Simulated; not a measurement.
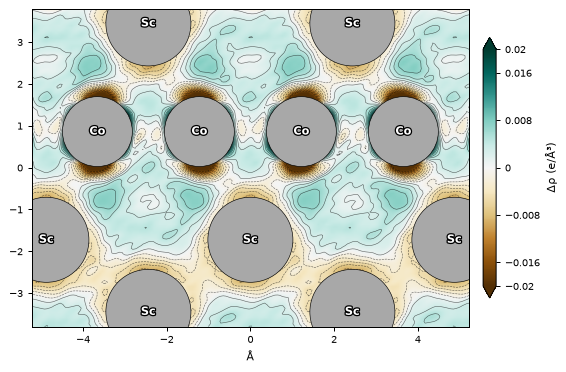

ScCo₂. Difference of the valence pseudo-densities of two functionals at the same geometry, on the (011̄) plane of the calculation cell: one of PBEsol and r2SCAN less the other.

Both computed with an electronic-structure code (plane waves, PAW), on the same k-point mesh. Grey discs cover the atomic cores.

```
Sc Co
1.0
     0.00000    3.44729    3.44729
     3.44729    0.00000    3.44729
     3.44729    3.44729    0.00000
Sc Co
2 4
Direct
  0.50000 0.50000 0.50000
  0.75000 0.75000 0.75000
  0.12500 0.12500 0.12500
  0.62500 0.12500 0.12500
  0.12500 0.12500 0.62500
  0.12500 0.62500 0.12500
```

Question: Which was subtracted from which, and what does the map show?

Answer: It is r2SCAN less PBEsol. Against PBEsol, r2SCAN gives less density around Sc (−0.004 e/Å³ on average at 1.2 Å from the nucleus) and less density around Co (−0.005 e/Å³ on average at 1.0 Å from the nucleus).

Wall-clock times with 6 atoms in the input: PBEsol single point, 2.7 min; r2SCAN single point, 5.1 min. They ran on one thread of Arm Neoverse V1. This isn't a like-for-like benchmark. The hosts were shared, and the program was a development build.
